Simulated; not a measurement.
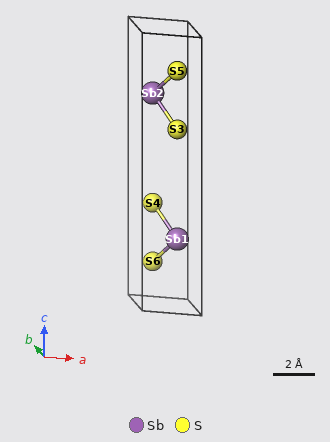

**Figure 1.** The input geometry (ball-and-stick view of the cell of the calculation, seen slightly off an axis; atoms are numbered from 1 in the order of the input). Near neighbours in the crystal (not all of them lie inside the picture): Sb has 6 S at 2.35 Å; S has 3 Sb at 2.35 Å.

**Single-point calculation, with input and output: SbS₂**

The run: single-point calculation of SbS₂ (P6₃/mmc, 6 atoms in the cell). Method and program: DFT PBE, scalar-relativistic, plane waves, PAW, no spin polarisation.

The structure was made by swapping elements on the sites of another compound; it need not be a known phase. It belongs to a series of runs on one base structure; here: Mo -> Sb on all its sites. Figures and captions count atoms from 1; the log counts them from 0 in places.

Log:
```
Engine: dft, x86_64-unknown-linux-gnu
Pseudopotentials: kind: paw
Pseudopotential: Sb, paw, valence charge 15, recommended cutoff 420 eV (normal), Sb.paw
Pseudopotential: S, paw, valence charge 6, recommended cutoff 420 eV (normal), S.paw
Functional definition: PBE
  parameter kappa = 0.804
  parameter beta = 0.06672455060314922
  exchange = pbe_x(kappa = kappa, mu = beta*pi^2/3)
  correlation = pbe_c(beta = beta)
Crystal: 6 atoms, lattice volume = 119.682 Å³
Basis set: ecut = 420 eV, 2329 PW (Γ), exchange–correlation on 48×48×200 points (8 copies of the dense FFT grid, shifted against one another)
Bands: 33, of which v1, the nominal top of the filled ones, is band 27 counted from 1 (26 counted from 0)
Symmetry: 24 space group operations
Space group: P63/mmc (ITA 194), of the structure as read, at distance tolerance 4.9e-5 Å
k-points: 14 of 72
Non-local potential: Sb, projectors of the file, l = 0: 2, l = 1: 2, l = 2: 2, l = 3: 2
Non-local potential: S, projectors of the file, l = 0: 2, l = 1: 2, l = 2: 2
PAW form: soft (Blöchl's): semilocal exchange-correlation on the pseudo side does not see the compensation charge
PAW one-centre angular grid: Sb, 590 points (default); XC on 64 Gauss nodes
PAW one-centre angular grid: S, 110 points (default); XC on 64 Gauss nodes
Initial density: superposition of atomic densities (neutral atoms: chi_scale 0, normalization atom), corrected by the library's trained network
Initial wavefunctions: pseudopotential atomic-orbital guess
Functional: x = pbe(κ = 0.804, μ = 0.2195149727645171), c = pbe(β = 0.06672455060314922)
SCF iter   1: F=—  HF=-16569.425413 eV  |F-HF|=—  |Δ(HF+E_count)|=         —  Δρ=6.23e-3  dr2=3.16e-2  ethr=1.77e-3  ⟨swp⟩=10.1  Hψ=2706  notcnv=0
preconditioner: auto → LDOS  [metal: Δε(μ)=0.054 eV  Ē_g=10.610 eV  σ=0.100 eV  W_gap=0.28  n_scr=28 (ndim 8)  ℏωp=19.8 eV  f_vac=0.169  D(μ)=3.82/eV (n_scr^D=28)  β→1.0]
SCF iter   2: F=—  HF=-16569.420498 eV  |F-HF|=—  |Δ(HF+E_count)|=   4.91e-3  Δρ=2.61e-3  dr2=1.50e-2  ethr=5.86e-5  ⟨swp⟩=2.6  Hψ=1011  notcnv=0  defer=12
SCF iter   3: F=—  HF=-16569.417584 eV  |F-HF|=—  |Δ(HF+E_count)|=   2.91e-3  Δρ=9.43e-4  dr2=1.28e-3  ethr=2.77e-5  ⟨swp⟩=2.4  Hψ=771  notcnv=0  defer=12
SCF iter   4: F=—  HF=-16569.417252 eV  |F-HF|=—  |Δ(HF+E_count)|=   3.33e-4  Δρ=3.21e-4  dr2=1.85e-4  ethr=2.37e-6  ⟨swp⟩=2.7  Hψ=837  notcnv=0  defer=12
SCF iter   5: F=—  HF=-16569.417233 eV  |F-HF|=—  |Δ(HF+E_count)|=   1.84e-5  Δρ=7.81e-5  dr2=1.78e-5  ethr=3.43e-7  ⟨swp⟩=2.4  Hψ=659  notcnv=0  defer=12
SCF iter   6: F=—  HF=-16569.417086 eV  |F-HF|=—  |Δ(HF+E_count)|=   1.47e-4  Δρ=2.02e-5  dr2=6.98e-7  ethr=3.30e-8  ⟨swp⟩=2.0  Hψ=803  notcnv=0  defer=12
SCF iter   7: F=—  HF=-16569.417086 eV  |F-HF|=—  |Δ(HF+E_count)|=  3.64e-10  Δρ=5.45e-6  dr2=1.04e-7  ethr=1.85e-10  ⟨swp⟩=11.6  Hψ=2564  notcnv=0
SCF iter   8: F=-16569.417086 eV  HF=-16569.417086 eV  |F-HF|=1.24e-9  |Δ(HF+E_count)|=   2.26e-9  Δρ=1.05e-6  dr2=7.61e-10  ethr=1.85e-10  ⟨swp⟩=5.0  Hψ=1667  notcnv=0
SCF 1 converged in 8 iterations: F = -16569.417086 eV  dr2 = 7.61e-10
  greatest PAW one-centre occupation: 0.997 electrons in one spin orbital (limit 2), on the Sb atom at site 1 (counted from 0), in its partial waves of l = 2
```

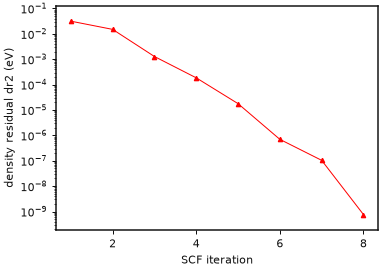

**Figure 2.** Convergence of the self-consistent field: density residual dr2 against the SCF iteration. The residual falls at every step.

```
SCF converged after 8 iterations
Free energy (F): -16569.417086 eV
Harris-Foulkes:  -16569.417086 eV  (|F-HF|=1.24e-9)
Internal energy: -16569.398055 eV  (E = F + TS)
E sigma→0 (E₀):  -16569.407571 eV
Entropy (-TS):   -0.019031 eV (-3.172 meV/atom)
Fermi energy:    10.028038 eV
--- Per-component energies (eV) ---
  E_band       = -328.681754
  E_kinetic    = 889.672399
  E_local      = -6655.137597  (includes V_loc(G=0)·N_el)
  E_nonlocal   = 853.191320
  E_hartree    = 3085.763747
  E_xc         = -682.027315
  E_vxc        = -564.759639  (∫ρ·V_xc dr)
  E_paw        = -11561.713860  (= ΣΔE_a)
  E_vpaw       = -1023.174447  (= ΣTr[D̂ρ^β])
  E_aug_tail   = 0.000003  (compensation charges beyond the density's cutoff)
  E_ewald      = -2499.146754
  E_smearing   = -0.019031  (= −TS)
  E_closure    = 0.000000  (closes the sum)
  Σ components = -16569.417086   (vs F -16569.417086, Δ=0.00e0)
--- Forces (eV/Å), atoms counted from 1 ---
  atom   1  Sb    -0.00000000     0.00000000     0.00000000
  atom   2  Sb    -0.00000000    -0.00000000     0.00000000
  atom   3  S      0.00000000     0.00000000    -6.51353546
  atom   4  S      0.00000000    -0.00000000     6.51353546
  atom   5  S      0.00000000     0.00000000     6.51353546
  atom   6  S     -0.00000000    -0.00000000    -6.51353546
  max |Σ_I F_I| component: 1.55e-16 eV/Å
--- Stress (GPa, compression-positive) ---
       48.778047       0.000000       0.000000
        0.000000      48.778047       0.000000
        0.000000       0.000000      52.953416
  P = ⅓ Tr σ = 50.1698 GPa (501.698 kbar)
--- Band table (eV; the first three rows and the last of 14) ---
  k-point 0: bands = ["-20.6539", "-20.6539", "-20.6539", "-20.6539", "-20.5812", "-20.5811", "-20.5055", "-20.5055", "-20.5055", "-20.5055", "-9.3092", "-9.3047", "-5.9576", "-5.9339", "0.7947", "0.9867", "5.2169", "5.7629", "8.0486", "8.0486", "8.0523", "8.0523", "9.2358", "9.2358", "9.2415", "9.2415", "10.5662", "11.0178", "13.7216", "13.8692", "13.8692", "13.8749", "13.8749"]
  k-point 1: bands = ["-20.6539", "-20.6539", "-20.6539", "-20.6539", "-20.5812", "-20.5812", "-20.5055", "-20.5055", "-20.5055", "-20.5055", "-9.3070", "-9.3070", "-5.9458", "-5.9458", "0.8875", "0.8875", "5.4818", "5.4818", "8.0505", "8.0505", "8.0505", "8.0505", "9.2387", "9.2387", "9.2387", "9.2387", "10.8156", "10.8156", "13.8721", "13.8721", "13.8721", "13.8721", "14.2220"]
  k-point 2: bands = ["-20.6686", "-20.6686", "-20.6064", "-20.6064", "-20.5496", "-20.5495", "-20.5412", "-20.5412", "-20.5129", "-20.5128", "-8.7667", "-8.7621", "-5.4682", "-5.4448", "1.0822", "1.2461", "5.0471", "5.0892", "5.5712", "6.0082", "7.0764", "7.0812", "7.1555", "7.2335", "8.8545", "8.8652", "11.3860", "11.6589", "12.6026", "12.7609", "14.3027", "14.9069", "14.9171"]
  k-point 13: bands = ["-20.6186", "-20.6186", "-20.5978", "-20.5978", "-20.5824", "-20.5824", "-20.5481", "-20.5481", "-20.4586", "-20.4586", "-4.8855", "-4.8855", "-2.7050", "-2.7050", "-1.6417", "-1.6417", "0.9862", "0.9862", "2.6007", "2.6007", "4.2411", "4.2411", "4.7715", "4.7715", "8.0565", "8.0565", "10.1298", "10.1298", "10.3032", "10.3032", "15.4081", "15.4081", "16.6644"]
```

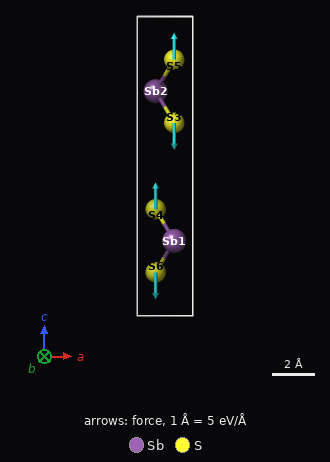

**Figure 3.** Forces on the atoms as teal arrows (ball-and-stick view of the cell of the calculation, along the b axis; atoms are numbered from 1 in the order of the input). The largest act on all 4 S atoms (6.51 eV/Å). The geometry is not a stationary point of this energy.

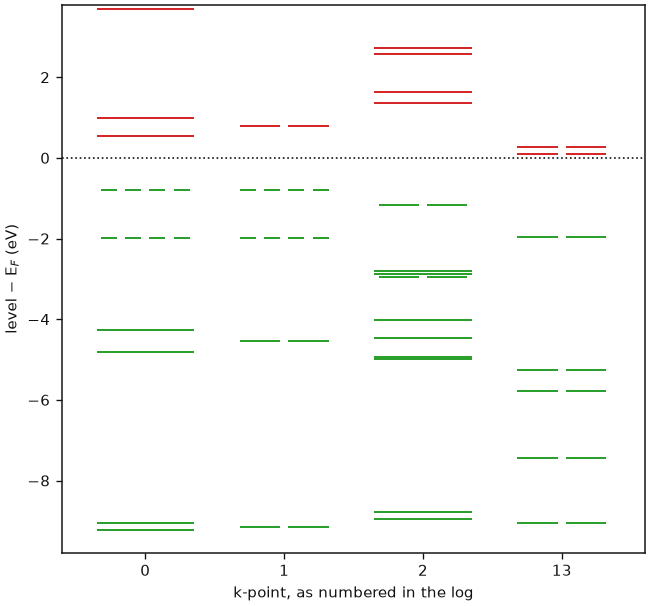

**Figure 4.** Kohn–Sham levels near the Fermi level (dotted) at the few k-points that the log prints; levels within 0.02 eV of each other stand side by side. The system is metallic on the full mesh.

This output came from the following input.

Input:
```yaml
crystal:
  lattice:
    - [3.0977037614, 0.0, 0.0]
    - [-1.5488518807, 2.6826901508, 0.0]
    - [0.0, 0.0, 14.401826252]
  atoms:
    - { symbol: Sb, position: [0.6666666667, 0.3333333333, 0.25] }
    - { symbol: Sb, position: [0.3333333333, 0.6666666667, 0.75] }
    - { symbol: S, position: [0.6666666667, 0.3333333333, 0.6444804121] }
    - { symbol: S, position: [0.3333333333, 0.6666666667, 0.3555195879] }
    - { symbol: S, position: [0.6666666667, 0.3333333333, 0.8555195879] }
    - { symbol: S, position: [0.3333333333, 0.6666666667, 0.1444804121] }
basis:
  ecutwfc: 420
kpoints:
  mp_grid: { grid: [6, 6, 2] }
hamiltonian:
  xc: pbe
scf:
  occupations: { method: gaussian, width: 0.1 }
output:
  forces: true
  stress: true
  eigenvalues: true
```

Run as:
```bash
dft run input.yaml --threads 1 --pin off --max-ram 2560MiB --backend cpu --events-out ev --progress --plain --runs-dir out
```

Results in brief:

```csv
quantity,value
outcome,converged
space group (tolerance 0.01 Å),P6₃/mmc (194)
electrons treated,54
free energy,−16569.4171 eV
Fermi energy,10.028 eV
gap on the k-point mesh,none (metallic)
pressure,50.17 GPa
largest force (length of the vector),6.514 eV/Å
hardware,"1 thread of Oxide Virtual Turin-like (Zen 5), 32 GiB of memory available, shared host"
wall time,4 s
peak memory,0.42 GiB
```

The cell is under a pressure of 50 GPa at this level, so it is not at its volume of zero pressure.
